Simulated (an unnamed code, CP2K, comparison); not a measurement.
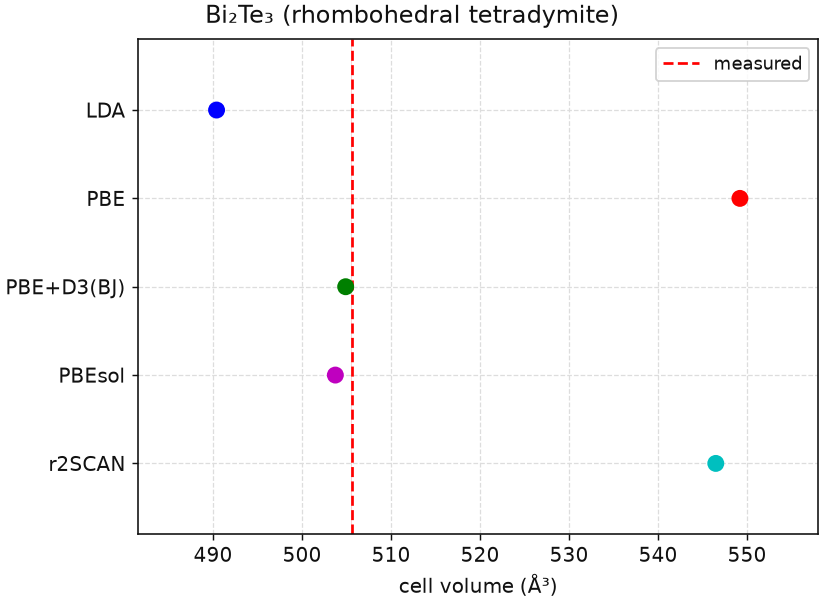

The figure shows the volume of the conventional cell by several levels of theory beside the measured value for Bi₂Te₃ (rhombohedral tetradymite), space group R-3m (No. 166).

Computed with the unnamed code: density functional and related methods for the ideal system with static nuclei, beside a published experiment.

- measurement temperature: 300 K

The measurement: powder XRD, Rietveld refinement; undoped, powdered flux-grown crystal.

Settings: LDA: 420 eV, k mesh 9×9×9, own relaxed cell; PBE: 420 eV, k mesh 9×9×9, own relaxed cell; PBE+D3(BJ): 420 eV, k mesh 9×9×9, own relaxed cell; PBEsol: 420 eV, k mesh 9×9×9, own relaxed cell; r2SCAN: 500 eV, k mesh 9×9×9, own relaxed cell.

What is the measured value?

The measured value is 505.56 ± 0.08 Å³.

Which level comes nearest, and how far is each from the measurement?

Nearest: PBE+D3(BJ). From nearest to farthest: PBE+D3(BJ) 504.9 (−0.1 %); PBEsol 503.7 (−0.4 %); LDA 490.4 (−3.0 %); r2SCAN 546.5 (+8.1 %); PBE 549.2 (+8.6 %) (values in Å³).

Keep in mind: about the measurement and the calculation: same conventional hexagonal cell with three formula units; measured at 300 K, computed with static nuclei; runs made as convergence tests (coarser mesh, lower cutoff, thinner slab) are left out here.

Notes kept with the whole set of runs made for this paper; some concern runs or levels that aren't shown here:
- values of PBEsol for dielectric response are left out as unreliable at these settings
- Gaps are listed without sign. In a narrow-gap compound of elements this heavy, spin-orbit coupling can close the PBE gap and reopen it inverted, so a small PBE+SOC gap may stand for inverted bands; no parity analysis was made, and no spin-orbit shift is carried over from PBE.
- Levels with a program named in square brackets are cheap methods (force fields, semi-empirical and tight-binding models, small bases), run as shipped; force fields were fitted by their makers to measured properties of such substances, so their agreement is no prediction.
- The G0W0 on PBE run 'gw' ended as timeout.
- The PBE, cutoff lowered to 240 eV run 'relax cell and atoms' ended as not converged.
- The r2SCAN run 'dielectric' ended as timeout.
- Functionals with unscreened exact exchange ran on a coarse mesh, on which their gaps converge slowly.
- Levels not marked +SOC leave out spin-orbit coupling, which matters for the bands of elements this heavy.
- Cells, moduli and phonons were computed without spin-orbit coupling.
- The levels marked 'coarse k mesh' or 'cutoff lowered' are unconverged on purpose, to show what the saving costs.
- Finished on this crystal but giving none of the quantities compared: PBEsol+SOC.
- A PBEsol run 'phonons by linear response' ended as timeout; a repeat with other settings finished and is the one used.
- A PBE run 'independent-particle optical spectrum' ended as timeout; a repeat with other settings finished and is the one used.

Cost (inputs of 5 atoms), wall time on various Arm Neoverse and Intel Xeon processors: LDA single point in the unnamed code, 2.7 s on 4 threads; PBEsol single point in the unnamed code, 3.8 s on 4 threads; PBEsol cell relaxation in the unnamed code (2 runs), 29 to 44 s each on 4 threads; r2SCAN cell relaxation in the unnamed code, 1.8 min on 4 threads; LDA cell relaxation in the unnamed code, 2.8 min on 4 threads. The times give a sense of scale, and aren't a controlled comparison. The hosts were shared, and the unnamed code was a development build.
